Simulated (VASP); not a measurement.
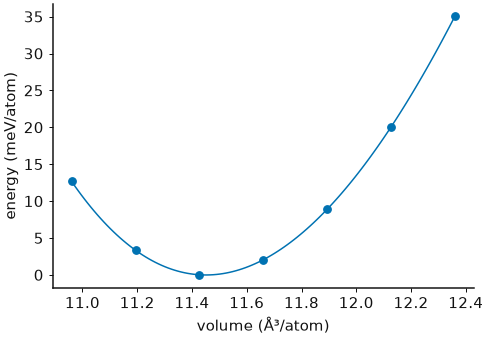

Plotted: energy against volume for FeCo, space group Pm-3m (No. 221).

Starting cell:
```xyz
2
Lattice="2.8570 0.0000 0.0000 0.0000 2.8570 0.0000 0.0000 0.0000 2.8570" Properties=species:S:1:pos:R:3 pbc="T T T"
Co    0.0000    0.0000    0.0000
Fe    1.4285    1.4285    1.4285
```

Computed with VASP 6.6.1: plane-wave DFT, collinear spins; energies at scaled volumes of the given cell, shape and fractions fixed, counted from the fit's minimum, third-order Birch-Murnaghan fit. Level: PBE, collinear spin.

- k mesh: 9×9×9
- occupations: Fermi–Dirac
- smearing width: 0.05 eV
- potentials: VASP PAW PBE potentials, recommended
- wave cutoff: 520 eV

From this curve and the settings, what does the calculation give for the pressure at the same points?

The pressure falls from 8.74 GPa at volume 10.96 Å³/atom to −11.60 GPa at 12.36 Å³/atom, and changes sign near 11.45 Å³/atom.

| volume (Å³/atom) | pressure (GPa) |
| --- | --- |
| 10.96 | 8.74 |
| 11.19 | 4.25 |
| 11.43 | 0.35 |
| 11.66 | −3.07 |
| 11.89 | −6.19 |
| 12.13 | −9.02 |
| 12.36 | −11.60 |

Wall-clock times with 2 atoms in the input: PBE single point, 26 s; PBE equation of state (7 runs), 27 s to 3.5 min each. They ran on one MPI rank of Intel Xeon Platinum 8488C (Sapphire Rapids). Launch command: `mpirun -np 1 vasp_std > vasp.out`. This isn't a like-for-like benchmark. The hosts were shared with other jobs, which can slow a run.
